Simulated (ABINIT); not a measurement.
**Dielectric calculation, with input and output: SnS (part 3 of 3)**

Continued. System: SnS (Cmcm, 4 atoms in the cell). Method: Kohn-Sham DFT of a periodic cell, PBE, PseudoDojo NC SR PBE v0.4.1 standard, no spin polarisation (ABINIT 10.8.3); cutoff 952.4 eV, 4×4×4 k-mesh, fixed occupations. The structure derives from an entry of the Crystallography Open Database. The settings are looser than a standard set-up, so the numbers are not reference values.

Geometry of the input (Å; fractional positions):
```
2.0740  -5.7400  0.0000
2.0740  5.7400  0.0000
0.0000  0.0000  4.1770
Sn 0.1200  0.8800  0.7500
Sn 0.8800  0.1200  0.2500
S  0.3490  0.6510  0.7500
S  0.6510  0.3490  0.2500
```

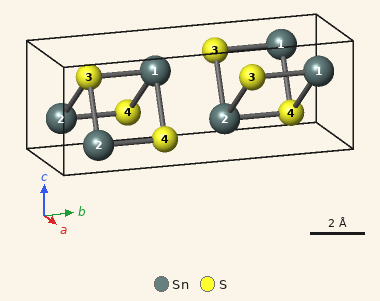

*The input geometry (ball-and-stick view of the cell 2 times as large as that of the calculation, set on its symmetry axes, seen slightly off an axis; atoms are numbered from 1 in the order of the input). An atom can appear more than once, as a periodic image.*

**The program's output, continued**
```
     iter   2DEtotal(Ha)        deltaE(Ha) residm    vres2
-ETOT  1  -48.281516522192     -4.828E+01 3.060E-01 0.000E+00
 ETOT  2  -48.400438285151     -1.189E-01 1.572E-02 0.000E+00
 ETOT  3  -48.403176078015     -2.738E-03 1.342E-03 0.000E+00
 ETOT  4  -48.403314861015     -1.388E-04 4.681E-05 0.000E+00
 ETOT  5  -48.403323460400     -8.599E-06 5.085E-06 0.000E+00
 ETOT  6  -48.403324057482     -5.971E-07 3.267E-07 0.000E+00
 ETOT  7  -48.403324101507     -4.402E-08 3.032E-08 0.000E+00
 ETOT  8  -48.403324104915     -3.409E-09 2.368E-09 0.000E+00
 ETOT  9  -48.403324105185     -2.691E-10 2.598E-10 0.000E+00
 ETOT 10  -48.403324105211     -2.672E-11 3.465E-11 0.000E+00
 ETOT 11  -48.403324105214     -2.842E-12 4.247E-12 0.000E+00
 ETOT 12  -48.403324105214     -3.411E-13 4.848E-13 0.000E+00
 ETOT 13  -48.403324105214      0.000E+00 6.731E-14 0.000E+00
 ETOT 14  -48.403324105214      0.000E+00 7.253E-15 0.000E+00
 ETOT 15  -48.403324105214     -2.842E-14 1.053E-15 0.000E+00
 ETOT 16  -48.403324105215     -2.842E-14 1.129E-16 0.000E+00
 ETOT 17  -48.403324105214      2.842E-14 1.685E-17 0.000E+00
 ETOT 18  -48.403324105215     -1.421E-14 1.806E-18 0.000E+00
 ETOT 19  -48.403324105215      0.000E+00 9.953E-19 0.000E+00

 At SCF step   19   max residual=  9.95E-19 < tolwfr=  1.00E-18 =>converged.
================================================================================

 ----iterations are completed or convergence reached----

 Mean square residual over all n,k,spin=   55.001E-20; max=  99.525E-20
 dfpt_looppert : ek2=    5.0690087290E+01
          f-sum rule ratio=    9.8559224789E-01
 Expectation of eigenvalue derivatives (hartree) for nkpt=  36  k points:
  (in case of degenerate eigenvalues, averaged derivative)
 kpt#   1, nband= 20, wtk=  0.01563, kpt=  0.0000  0.0000  0.0000 (reduced coord)
  -0.00000    0.00000    0.00000    0.00000    0.00000   -0.00000   -0.00000    0.00000
   0.00000   -0.00000   -0.00000   -0.00000   -0.00000    0.00000   -0.00000   -0.00000
  -0.00000    0.00000    0.00000   -0.00000
 prteigrs : prtvol=0 or 1, do not print more k-points.

 2DEtotal=   -0.4840332411E+02 Ha. Also 2DEtotal=   -0.131712154782E+04 eV
    (  non-var. 2DEtotal :   -4.8403324102E+01 Ha)
================================================================================

 ---- first-order wavefunction calculations are completed ----

 Total localisation tensor (bohr^2) in cartesian coordinates
  WARNING : still subject to testing - especially symmetries.
      direction              matrix element
   alpha     beta       real part   imaginary part
     1        1       0.8632984024   -0.0000000000
     1        2      -0.0000000000   -0.0000000000
     1        3       0.0000000000    0.0000000000
     2        1      -0.0000000000   -0.0000000000
     2        2       6.6125233374   -0.0000000000
     2        3       0.0000000000    0.0000000000
     3        1       0.0000000000    0.0000000000
     3        2       0.0000000000    0.0000000000
     3        3       1.6779617784   -0.0000000000

 respfn : d/dk was computed, but no 2DTE, so no DDB output.

================================================================================
== DATASET  3 ==================================================================

--- !DatasetInfo
iteration_state: {dtset: 3, }
dimensions: {natom: 4, nkpt: 36, mband: 20, nsppol: 1, nspinor: 1, nspden: 1, mpw: 6679, }
cutoff_energies: {ecut:  35.0, pawecutdg:  -1.0, }
electrons: {nelect:   4.00000000E+01, charge:   0.00000000E+00, occopt:   1.00000000E+00, tsmear:   1.00000000E-02, }
meta: {optdriver: 1, rfelfd: 3, }
...

 mkfilename : getwfk/=0, take file _WFK from output of DATASET   1.

 mkfilename : getddk/=0, take file _1WF from output of DATASET   2.

 Exchange-correlation functional for the present dataset will be:
  GGA: Perdew-Burke-Ernzerhof functional - ixc=11
  J.P.Perdew, K.Burke, M.Ernzerhof, PRL 77, 3865 (1996)

 Real(R)+Recip(G) space primitive vectors, cartesian coordinates (Bohr,Bohr^-1):
 R(1)=  3.9192920-10.8470280  0.0000000  G(1)=  0.1275741 -0.0460956  0.0000000
 R(2)=  3.9192920 10.8470280  0.0000000  G(2)=  0.1275741  0.0460956  0.0000000
 R(3)=  0.0000000  0.0000000  7.8933860  G(3)=  0.0000000  0.0000000  0.1266883
 Unit cell volume ucvol=  6.7113783E+02 bohr^3
 Angles (23,13,12)=  9.00000000E+01  9.00000000E+01  1.40267987E+02 degrees
 setup1 : take into account q-point for computing boxcut.

 getcut: wavevector=  0.0000  0.0000  0.0000  ngfft=  64  64  45
         ecut(hartree)=     35.000   => boxcut(ratio)=   2.08403
--------------------------------------------------------------------------------

 ==>  initialize data related to q vector <==

 The list of irreducible perturbations for this q vector is:
    1)    idir= 1    ipert=   6
    2)    idir= 3    ipert=   6

================================================================================

 The perturbation idir=   2  ipert=   6 is
 symmetric of a previously calculated perturbation.
 So, its SCF calculation is not needed.

--------------------------------------------------------------------------------
 Perturbation wavevector (in red.coord.)   0.000000  0.000000  0.000000
 Perturbation : homogeneous electric field along direction   1
 The set of symmetries contains only one element for this perturbation.
 symkpt : not enough symmetry to change the number of k points.

--------------------------------------------------------------------------------

--------------------------------------------------------------------------------

 Initialisation of the first-order wave-functions :
  ireadwf=   0

--- !BeginCycle
iteration_state: {dtset: 3, }
solver: {iscf: 7, nstep: 80, nline: 4, wfoptalg: 0, }
tolerances: {tolvrs: 1.00E-09, }
...

     iter   2DEtotal(Ha)        deltaE(Ha) residm    vres2
-ETOT  1  -502.63877265345     -5.026E+02 1.732E+01 2.153E+05
 ETOT  2  -535.31335917668     -3.267E+01 1.110E+00 7.354E+04
 ETOT  3  -554.34179969804     -1.903E+01 8.043E-02 2.302E+03
 ETOT  4  -554.82023093361     -4.784E-01 5.239E-03 4.699E+01
 ETOT  5  -554.83033902587     -1.011E-02 6.650E-04 1.293E+01
 ETOT  6  -554.83245735840     -2.118E-03 7.799E-05 1.039E+00
 ETOT  7  -554.83262118078     -1.638E-04 6.763E-06 1.062E-02
 ETOT  8  -554.83262352855     -2.348E-06 7.194E-07 7.906E-04
 ETOT  9  -554.83262377650     -2.480E-07 6.170E-08 1.061E-04
 ETOT 10  -554.83262381624     -3.974E-08 8.095E-09 4.671E-06
 ETOT 11  -554.83262381769     -1.451E-09 8.021E-10 9.350E-08
 ETOT 12  -554.83262381779     -9.788E-11 9.173E-11 1.824E-08
 ETOT 13  -554.83262381781     -1.774E-11 1.080E-11 8.047E-10

 At SCF step   13       vres2   =  8.05E-10 < tolvrs=  1.00E-09 =>converged.
-open ddk wf file :runo_DS2_1WF13
-open ddk wf file :runo_DS2_1WF14
-open ddk wf file :runo_DS2_1WF15
================================================================================

 ----iterations are completed or convergence reached----

 Mean square residual over all n,k,spin=   40.870E-15; max=  10.800E-12

 2DEtotal=   -0.5548326238E+03 Ha. Also 2DEtotal=   -0.150977648286E+05 eV
    (  non-var. 2DEtotal :   -5.5483262292E+02 Ha)

--------------------------------------------------------------------------------
 Perturbation wavevector (in red.coord.)   0.000000  0.000000  0.000000
 Perturbation : homogeneous electric field along direction   3
 The set of symmetries contains only one element for this perturbation.
 symkpt : not enough symmetry to change the number of k points.

--------------------------------------------------------------------------------

--------------------------------------------------------------------------------

 Initialisation of the first-order wave-functions :
  ireadwf=   0

--- !BeginCycle
iteration_state: {dtset: 3, }
solver: {iscf: 7, nstep: 80, nline: 4, wfoptalg: 0, }
tolerances: {tolvrs: 1.00E-09, }
...

     iter   2DEtotal(Ha)        deltaE(Ha) residm    vres2
-ETOT  1  -609.20703395674     -6.092E+02 2.090E+01 1.243E+05
 ETOT  2  -637.76963987848     -2.856E+01 1.006E+00 4.088E+04
 ETOT  3  -653.75070914454     -1.598E+01 5.173E-02 1.209E+03
 ETOT  4  -654.09054295953     -3.398E-01 1.828E-03 2.651E+01
 ETOT  5  -654.09842372476     -7.881E-03 2.258E-04 6.902E-01
 ETOT  6  -654.09857789117     -1.542E-04 1.182E-05 8.066E-03
 ETOT  7  -654.09858176109     -3.870E-06 1.079E-06 1.414E-04
 ETOT  8  -654.09858192188     -1.608E-07 3.356E-08 2.996E-05
 ETOT  9  -654.09858193525     -1.336E-08 8.936E-09 2.400E-06
 ETOT 10  -654.09858193622     -9.711E-10 1.547E-10 1.074E-08
 ETOT 11  -654.09858193626     -3.831E-11 6.530E-11 3.418E-09
 ETOT 12  -654.09858193625      2.501E-12 8.206E-13 1.342E-10

 At SCF step   12       vres2   =  1.34E-10 < tolvrs=  1.00E-09 =>converged.
-open ddk wf file :runo_DS2_1WF13
-open ddk wf file :runo_DS2_1WF14
-open ddk wf file :runo_DS2_1WF15
================================================================================

 ----iterations are completed or convergence reached----

 Mean square residual over all n,k,spin=   55.700E-16; max=  82.062E-14

 2DEtotal=   -0.6540985819E+03 Ha. Also 2DEtotal=   -0.177989291560E+05 eV
    (  non-var. 2DEtotal :   -6.5409857924E+02 Ha)
================================================================================

 ---- first-order wavefunction calculations are completed ----

 ==> Compute Derivative Database <==
 The violation of the charge neutrality conditions
 by the effective charges is as follows :
    atom        electric field
 displacement     direction
       1               1        0.720284        0.000000
       1               2        0.000000        0.000000
       1               3        0.000000        0.000000
       2               1        0.000000        0.000000
       2               2       -0.038810        0.000000
       2               3        0.000000        0.000000
       3               1        0.000000        0.000000
       3               2        0.000000        0.000000
       3               3        0.576311        0.000000

 Effective charge tensors after
 imposition of the charge neutrality (if requested by user),
 and eventual restriction to some part :
   atom    displacement
         1         1    4.447458E+00    8.585501E-16    0.000000E+00
         1         2    2.729756E-16    3.502830E+00    0.000000E+00
         1         3    0.000000E+00    0.000000E+00    4.931938E+00
         2         1    4.447458E+00   -9.543863E-16    0.000000E+00
         2         2   -5.455314E-17    3.502830E+00    0.000000E+00
         2         3    0.000000E+00    0.000000E+00    4.931938E+00
         3         1   -4.447458E+00    4.791811E-17    0.000000E+00
         3         2   -1.092112E-16   -3.502830E+00    0.000000E+00
         3         3    0.000000E+00    0.000000E+00   -4.931938E+00
         4         1   -4.447458E+00    4.791811E-17    0.000000E+00
         4         2   -1.092112E-16   -3.502830E+00    0.000000E+00
         4         3    0.000000E+00    0.000000E+00   -4.931938E+00
 Now, the imaginary part of the dynamical matrix is zeroed

  Dielectric tensor, in cartesian coordinates,
     j1       j2             matrix element
  dir pert dir pert     real part    imaginary part

   1    6   1    6        15.3522640125        -0.0000000000

   2    6   2    6        14.9133291856        -0.0000000000

   3    6   3    6        20.3289517158        -0.0000000000

  Effective charges, in cartesian coordinates,
  (from electric field response)
   if specified in the inputs, charge neutrality has been imposed
     j1       j2             matrix element
  dir pert dir pert     real part    imaginary part

   1    1   1    6         4.4474580453         0.0000000000
   1    2   1    6         4.4474580453         0.0000000000
   1    3   1    6        -4.4474580453         0.0000000000
   1    4   1    6        -4.4474580453         0.0000000000

   2    1   2    6         3.5028297697         0.0000000000
   2    2   2    6         3.5028297697         0.0000000000
   2    3   2    6        -3.5028297697         0.0000000000
   2    4   2    6        -3.5028297697         0.0000000000

   3    1   3    6         4.9319376252         0.0000000000
   3    2   3    6         4.9319376252         0.0000000000
   3    3   3    6        -4.9319376252         0.0000000000
   3    4   3    6        -4.9319376252         0.0000000000

== END DATASET(S) ==============================================================
================================================================================

 -outvars: echo values of variables after computation  --------
            acell      1.1533380472E+01  1.1533380472E+01  7.8933860226E+00 Bohr
           etotal1    -1.7975120476E+02
           etotal2    -4.8403324105E+01
           etotal3    -6.5409858194E+02
            fcart1    -7.1008153896E-19 -8.2676961564E-03 -2.0958828320E-25
                       7.0323550528E-19  8.2676961564E-03 -2.0958828320E-25
                       5.2645174304E-21 -2.6348089788E-05  1.0479414160E-24
                       1.5815162488E-21  2.6348089788E-05 -6.2876484960E-25
            fcart3     0.0000000000E+00  0.0000000000E+00  0.0000000000E+00
                       0.0000000000E+00  0.0000000000E+00  0.0000000000E+00
                       0.0000000000E+00  0.0000000000E+00  0.0000000000E+00
                       0.0000000000E+00  0.0000000000E+00  0.0000000000E+00
            rprim      3.3982161540E-01 -9.4048990940E-01  0.0000000000E+00
                       3.3982161540E-01  9.4048990940E-01  0.0000000000E+00
                       0.0000000000E+00  0.0000000000E+00  1.0000000000E+00
           strten1     6.7181124960E-05  3.5966308287E-07  6.6059615595E-05
                       0.0000000000E+00  0.0000000000E+00  0.0000000000E+00
           strten3     0.0000000000E+00  0.0000000000E+00  0.0000000000E+00
                       0.0000000000E+00  0.0000000000E+00  0.0000000000E+00
           xangst      2.0739999988E+00  4.3623999969E+00  3.1327499979E+00
                       2.0739999988E+00 -4.3623999969E+00  1.0442499993E+00
                       2.0739999988E+00  1.7334799988E+00  3.1327499979E+00
                       2.0739999988E+00 -1.7334799988E+00  1.0442499993E+00
             xred      1.2000000000E-01  8.8000000000E-01  7.5000000000E-01
                       8.8000000000E-01  1.2000000000E-01  2.5000000000E-01
                       3.4900000000E-01  6.5100000000E-01  7.5000000000E-01
                       6.5100000000E-01  3.4900000000E-01  2.5000000000E-01
 Calculation completed.
```

**File anaddb.abo**
```
.Version 10.8.3 of ANADDB
================================================================================

 -outvars_anaddb: echo values of input variables ----------------------

 Flags :
     dieflag         2
 Miscellaneous information :
         asr         2

================================================================================

 read the DDB information and perform some checks

  ==== Info on the Cryst% object ====
 Real(R)+Recip(G) space primitive vectors, cartesian coordinates (Bohr,Bohr^-1):
 R(1)=  3.9192920-10.8470280  0.0000000  G(1)=  0.1275741 -0.0460956  0.0000000
 R(2)=  3.9192920 10.8470280  0.0000000  G(2)=  0.1275741  0.0460956  0.0000000
 R(3)=  0.0000000  0.0000000  7.8933860  G(3)=  0.0000000  0.0000000  0.1266883
 Unit cell volume ucvol=  6.7113783E+02 bohr^3
 Angles (23,13,12)=  9.00000000E+01  9.00000000E+01  1.40267987E+02 degrees
 Time-reversal symmetry is present
 Reduced atomic positions [iatom, xred, symbol]:
    1)    0.1200000  0.8800000  0.7500000  Sn
    2)    0.8800000  0.1200000  0.2500000  Sn
    3)    0.3490000  0.6510000  0.7500000   S
    4)    0.6510000  0.3490000  0.2500000   S

 DDB file with 3 blocks has been read.

================================================================================

 Dielectric Tensor and Effective Charges

 anaddb : Zero the imaginary part of the Dynamical Matrix at Gamma,
   and impose the ASR on the effective charges

 The violation of the charge neutrality conditions
 by the effective charges is as follows :
    atom        electric field
 displacement     direction
       1               1        0.720284        0.000000
       1               2        0.000000        0.000000
       1               3        0.000000        0.000000
       2               1       -0.000000        0.000000
       2               2       -0.038810        0.000000
       2               3        0.000000        0.000000
       3               1        0.000000        0.000000
       3               2        0.000000        0.000000
       3               3        0.576311        0.000000

 Effective charge tensors after
 imposition of the charge neutrality (if requested by user),
 and eventual restriction to some part :
   atom    displacement
         1         1    4.447458E+00    6.430836E-16    0.000000E+00
         1         2    8.850808E-17    3.502830E+00    0.000000E+00
         1         3    0.000000E+00    0.000000E+00    4.931938E+00
         2         1    4.447458E+00    6.430836E-16    0.000000E+00
         2         2    8.850808E-17    3.502830E+00    0.000000E+00
         2         3    0.000000E+00    0.000000E+00    4.931938E+00
         3         1   -4.447458E+00   -6.430836E-16    0.000000E+00
         3         2   -8.850808E-17   -3.502830E+00    0.000000E+00
         3         3    0.000000E+00    0.000000E+00   -4.931938E+00
         4         1   -4.447458E+00   -6.430836E-16    0.000000E+00
         4         2   -8.850808E-17   -3.502830E+00    0.000000E+00
         4         3    0.000000E+00    0.000000E+00   -4.931938E+00
 Now, the imaginary part of the dynamical matrix is zeroed

================================================================================

 anaddb : the run completed successfully.
```
